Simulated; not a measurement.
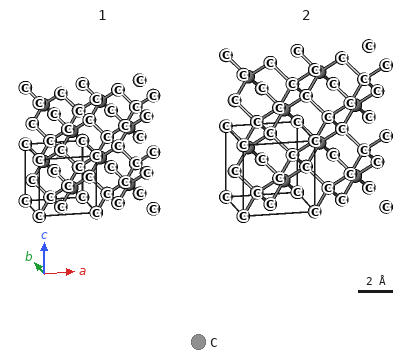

Two geometries of crystalline C (a generated structure, set up in Fd-3m) (coarse preliminary run), drawn at one scale. One is the start of a relaxation, the other its converged end. Style: ball-and-stick. Shown: the conventional cell (4 times the calculation's cell), repeated 2 × 1 × 2 with one cell outlined, slightly off an axis. Lengths and directions refer to the drawn axes.

Level of theory: DFT r2SCAN, scalar-relativistic, plane waves, PAW. Settings: plane-wave cutoff 500 eV; k-point mesh 8 × 8 × 8; occupations gaussian; smearing width 0.1 eV; no spin polarisation; cell and atoms relaxed; force threshold 0.05 eV/Å; at most 60 steps.

Which of the two is the end point?

Structure 1 is the relaxed one. Case: Sn → C on all its sites, cell and atoms relaxed. The energy falls by 2351 meV per atom in 5 accepted moves (6 points after the start). All forces vanish by symmetry, so only the cell relaxes. Pressure: −76.92 GPa at the start and 0.11 GPa at the end. The SCF was repeated once at an unchanged geometry on a basis and grid sized afresh for the cell, which shifted the energy by 2.3 meV per atom at most. No atom moves by more than 0.005 Å relative to the cell. Cell: a = b = c 4.454 → 3.560 Å (−20.1 %). Volume −48.9 %. Near-neighbour distances that change, for instance: C–C 1.929 → 1.542 Å. The space group stays Fd-3m (No. 227).

The r2SCAN cell relaxation behind this (2 atoms in its input) took 3.3 s on one thread of AMD EPYC 9R45 (Zen 5), with a peak memory of 0.36 GiB. The command was `dft run input.yaml --threads 1 --pin off --max-ram 2560MiB --backend cpu --events-out ev --progress --plain --runs-dir out`. The host was shared, so the time is rough. The program was a development build.
